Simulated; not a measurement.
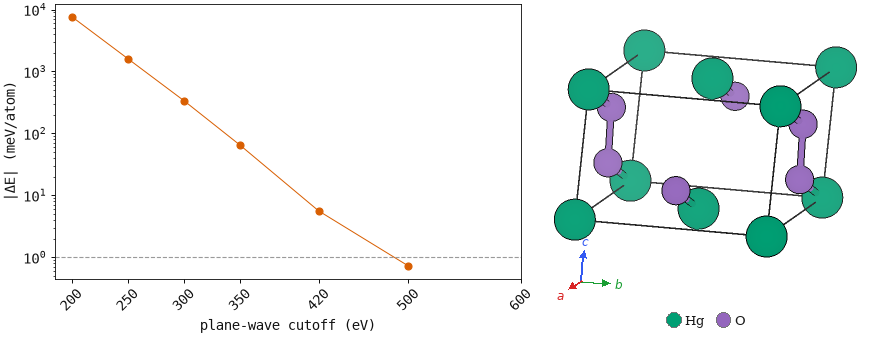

Beside the plot: the structure in its conventional cell.

Convergence test: the plane-wave cutoff (density cutoff scaled with it) is varied and all else is held.
System: HgO$_{2}$ (C2/m, 3 atoms in the cell).
Method: DFT PBE, scalar-relativistic, plane waves, PAW; 10×10×10 k-mesh, Gaussian smearing of 0.02 eV.
ΔE is the free energy less its value at the largest setting, 600 eV.
Dashed lines or grey bands mark the tolerance: 1 meV/atom.
The atoms sit off their equilibrium sites.

What is enough for the free energy to 1 meV/atom?

The free energy is within 1 meV/atom of the largest setting's value from 500 eV on. It is off by 7700 meV/atom at 200 eV, 340 meV/atom at 300 eV and 5.6 meV/atom at 420 eV (always above it). The smaller bases give higher energies, which fall towards the limit as the basis grows.

Timing: 7 timed runs behind this (PBE single point; inputs of 3 atoms) took 2 to 7.5 s of wall time each (median 3.6 s), on 2 threads (processor not recorded). The program was a development build.
